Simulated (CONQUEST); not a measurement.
## ZnO: single-point calculation

- system: ZnO (8 atoms in the cell)
- method: Kohn-Sham DFT of a periodic cell, PBE, PseudoDojo NC PBE, no spin polarisation (CONQUEST 1.3)

The structure derives from an entry of the Crystallography Open Database. It belongs to a series of runs on one base structure; here: atoms moved at random by about 0.05 A.

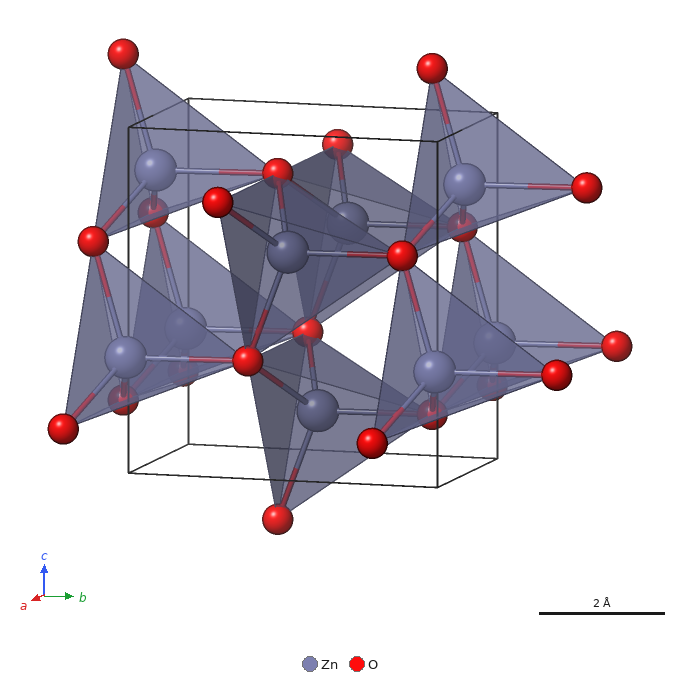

The structure (polyhedral view of the cell of the calculation, seen slightly off an axis; polyhedra are completed across the faces of the cell).

**Results in brief**

| quantity | value |
| --- | --- |
| outcome | converged |
| space group (tolerance 0.01 Å) | P1 (1) |
| electrons treated | 104 |
| free energy | −24553.6561 eV |
| Fermi energy | −5.358 eV |
| gap on the k-point mesh | 0.86 eV |
| pressure | 9.17 GPa |
| largest force (length of the vector) | 1.036 eV/Å |
| hardware | 1 thread of AMD EPYC (Zen 3), 16 GiB of memory available, shared host |
| wall time | 2.1 min |
| peak memory | 0.66 GiB |

**The input**
```
IO.Title ZnO
IO.Coordinates coords.dat
IO.FractionalAtomicCoords T
IO.Iprint 2
IO.Iprint_init 1
General.NumberOfSpecies 2
General.PseudopotentialType hamann
AtomMove.TypeOfRun static
AtomMove.FullStress T
Grid.GridCutoff 100
DM.SolutionMethod diagon
Diag.MPMesh T
Diag.GammaCentred T
Diag.MPMeshX 8
Diag.MPMeshY 5
Diag.MPMeshZ 5
Diag.kT 0.00183747
minE.SCTolerance 1e-6
SC.MaxIters 100
IO.AtomChargeOutput T
%block ChemicalSpeciesLabel
1 65.390 Zn
2 16.000 O
%endblock
```

Launched with:
```bash
Conquest
```

**What the program printed**
```
Simulation cell dimensions:     6.1403 a0 x     9.8374 a0 x    10.6353 a0

      Atomic coordinates (a0)
         Atom         X         Y         Z  Species
            1    0.0401    9.7622    3.5605        1
            2    3.1103    9.7622    8.8782        1
            3    3.0205    5.0580    1.6981        1
            4    6.0907    5.0580    7.0158        1
            5    0.0657    8.7344    7.0815        2
            6    3.1358    8.7344    1.7638        2
            7    3.0383    3.7860    8.9369        2
            8    6.1085    3.7860    3.6193        2

         Monkhorst-Pack mesh:   8 x   5 x   5 gamma-centred
        This calculation includes non-local pseudopotentials,
         with a maximum core radius of      6.25288158

    Job title: ZnO
    Job to be run: static calculation

    Ground state search:
      Support functions represented with PAO basis
      1:1 PAO to SF mapping
      Non-spin-polarised electrons
      Solving for the K matrix using diagonalisation
      Using Fermi-Dirac smearing

    Integration grid size:     32 x   48 x   48

    Integration grid spacing:  0.192 a0 x 0.205 a0 x 0.222 a0

    Number of species:  2
    --------------------------------------------------------
    |   #  mass (au)  Charge (e)  SF Rad (a0)  NSF  Label  |
    --------------------------------------------------------
    |   1     65.390      20.000        6.647   19  Zn     |
    |   2     16.000       6.000        5.318   13  O      |
    --------------------------------------------------------
          SCF tolerance:                 0.00000100
          SCF iterations:               100

    The functional used will be GGA PBE96

           radial cut-off to be used is taken to be max PAO cut-off radius for this species:    6.252882

           greatest ang. mom. for making density from PAOs:  2

           radial cut-off to be used is taken to be max PAO cut-off radius for this species:    4.914330

           greatest ang. mom. for making density from PAOs:  2
    Minimum blocs/proc is     1152. Maximum blocs/proc is     1152
    set_atom_dens: In set_atomic_density, electrons :     104.000000000000
 matrix_size & matrix_size_padH =          128         128

    Screened ion int: energy:    -774.567440547926 Ha

    new_SC_potl: Starting.  Tolerance:  0.10000E-05

    PulayMixSC: Starting Pulay mixing, A_up =  0.500 A_dn =  0.500
    PulayMixSC: Spin non-polarised calculation.
          Harris-Foulkes Energy            :      -902.527781417028677 Ha
          (TS=0 as O(N) or entropic contribution is negligible)
          DFT Total Energy                 :      -901.946817224915549 Ha
          Total number of electrons        :       103.999999999999602
    PulayMixSC: Pulay iteration     1 residual:              0.34645E-02
          Harris-Foulkes Energy            :      -902.387444639897353 Ha
          GroundState Energy (E-(1/2)TS)   :      -902.387463075627466 Ha
          Free Energy (E-TS)               :      -902.387481511357578 Ha
          DFT Total Energy                 :      -902.205974219528002 Ha
          Total number of electrons        :       104.000010963173764
    PulayMixSC: Pulay iteration     2 residual:              0.25416E-02
          Harris-Foulkes Energy            :      -902.331362897821919 Ha
          GroundState Energy (E-(1/2)TS)   :      -902.331362949372306 Ha
          Free Energy (E-TS)               :      -902.331363000922579 Ha
          DFT Total Energy                 :      -902.329467491837363 Ha
          Total number of electrons        :       104.000018392693207
    PulayMixSC: Pulay iteration     3 residual:              0.60369E-03
          Harris-Foulkes Energy            :      -902.331333991646943 Ha
          GroundState Energy (E-(1/2)TS)   :      -902.331334200597780 Ha
          Free Energy (E-TS)               :      -902.331334409548617 Ha
          DFT Total Energy                 :      -902.326880702859853 Ha
          Total number of electrons        :       104.000030152588494
    PulayMixSC: Pulay iteration     4 residual:              0.31223E-03
          Harris-Foulkes Energy            :      -902.330233910154675 Ha
          GroundState Energy (E-(1/2)TS)   :      -902.330233959052293 Ha
          Free Energy (E-TS)               :      -902.330234007950025 Ha
          DFT Total Energy                 :      -902.330192961976650 Ha
          Total number of electrons        :       104.000031186072619
    PulayMixSC: Pulay iteration     5 residual:              0.29237E-04
          Harris-Foulkes Energy            :      -902.330218005238862 Ha
          GroundState Energy (E-(1/2)TS)   :      -902.330218050024314 Ha
          Free Energy (E-TS)               :      -902.330218094809766 Ha
          DFT Total Energy                 :      -902.330216159363204 Ha
          Total number of electrons        :       104.000030809987024
    PulayMixSC: Pulay iteration     6 residual:              0.76756E-05
          Harris-Foulkes Energy            :      -902.330217477473184 Ha
          GroundState Energy (E-(1/2)TS)   :      -902.330217523016586 Ha
          Free Energy (E-TS)               :      -902.330217568560101 Ha
          DFT Total Energy                 :      -902.330217447095151 Ha
          Total number of electrons        :       104.000030554738458
    PulayMixSC: Pulay iteration     7 residual:              0.14312E-05
          Harris-Foulkes Energy            :      -902.330217467188731 Ha
          GroundState Energy (E-(1/2)TS)   :      -902.330217512819786 Ha
          Free Energy (E-TS)               :      -902.330217558450840 Ha
          DFT Total Energy                 :      -902.330217465662599 Ha
          Total number of electrons        :       104.000030497553183
    PulayMixSC: Pulay iteration     8 residual:              0.28442E-06
    PulayMixSC: Reached SCF tolerance of  0.28442E-06 after      8 iterations
      | Number of electrons      =       104.000030
      |* band energy as 2Tr[K.H] =      -142.226348948503983 Ha
      |  screened ion-ion energy =      -774.567440547926367 Ha
      |  Ha correction           =         1.002674555740115 Ha
      |  XC correction           =        13.460896765539646 Ha
      | GS Energy as E-(1/2)TS   =      -902.330217512819786 Ha
      | Free Energy as E-TS      =      -902.330217558450840 Ha
      |* Harris-Foulkes energy   =      -902.330217467188731 Ha
      |* DFT total energy        =      -902.330217465662599 Ha
      |  estimated accuracy      =        -0.000000001526132 Ha

    force: Forces on atoms (Ha/a0)
    force:  Atom   X              Y              Z
    force:     1  -0.0000735768   0.0201521569  -0.0002875749
    force:     2  -0.0000735768   0.0201521569  -0.0002875749
    force:     3   0.0030867227  -0.0137972755   0.0136831275
    force:     4   0.0030867227  -0.0137972755   0.0136831275
    force:     5  -0.0024114800   0.0028255811   0.0035082262
    force:     6  -0.0024114800   0.0028255811   0.0035082262
    force:     7  -0.0007072791  -0.0026575758  -0.0168976034
    force:     8  -0.0007072791  -0.0026575758  -0.0168976034

    force: Maximum force :        0.02015216(Ha/a0) on atom         1 in y direction
    force: Force Residual:        0.01667721 Ha/a0
    force: Total stress:         -6.69013894    -0.38075150    -0.40423072 GPa
                            -0.38075150    -7.81848041    -1.14382733
                            -0.40423072    -1.14382733   -12.98703804
    force: Average pressure:      9.16521913 GPa

    force: Finished force
    get_E_and_F: Change in energy during last step of electronic optimisation:  0.10284E-07

    BIBLIOGRAPHY: Please consider citing the following references in the conquest.bib file

    CONQUEST:         Bowler2002pt, Miyazaki2004, Nakata2020
    Basis:            Bowler2019
    DM:               Bowler:2006xr
    Pseudopotentials: Hamann2013, Bowler2019
    XC functional:    Perdew1996
```

**File coords.dat**
```
    6.1403022146     0.0000000000     0.0000000000
    0.0000000000     9.8373642945     0.0000000000
    0.0000000000     0.0000000000    10.6353154086
8
  0.0065345000   0.9923550000   0.3347805000 1 T T T
  0.5065345000   0.9923550000   0.8347805000 1 T T T
  0.4919195000   0.5141600000   0.1596675000 1 T T T
  0.9919195000   0.5141600000   0.6596675000 1 T T T
  0.0106960000   0.8878760000   0.6658460000 2 T T T
  0.5106960000   0.8878760000   0.1658460000 2 T T T
  0.4948200000   0.3848630000   0.8403050000 2 T T T
  0.9948200000   0.3848630000   0.3403050000 2 T T T
```

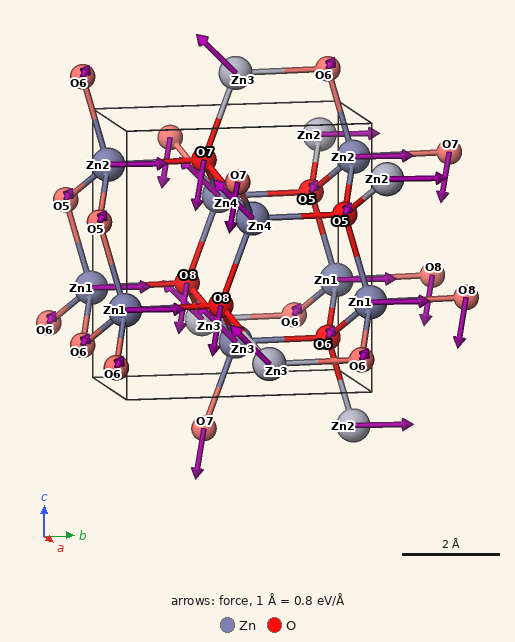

Forces on the atoms as pink arrows (ball-and-stick view of the cell of the calculation, seen slightly off an axis; neighbours outside the cell are drawn fainter; atoms are numbered from 1 in the order of the input). The largest act on Zn1, Zn2 (1.04 eV/Å); Zn3, Zn4 (1.01 eV/Å); O7, O8 (0.88 eV/Å). The geometry is not a stationary point of this energy.

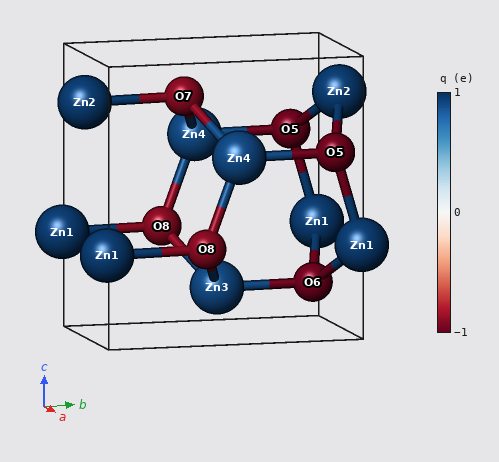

Mulliken charges, as the colour of each atom (ball-and-stick view of the cell of the calculation, seen slightly off an axis; atoms are numbered from 1 in the order of the input). By element: Zn +0.89 to +0.94 and O −0.95 to −0.88 e.
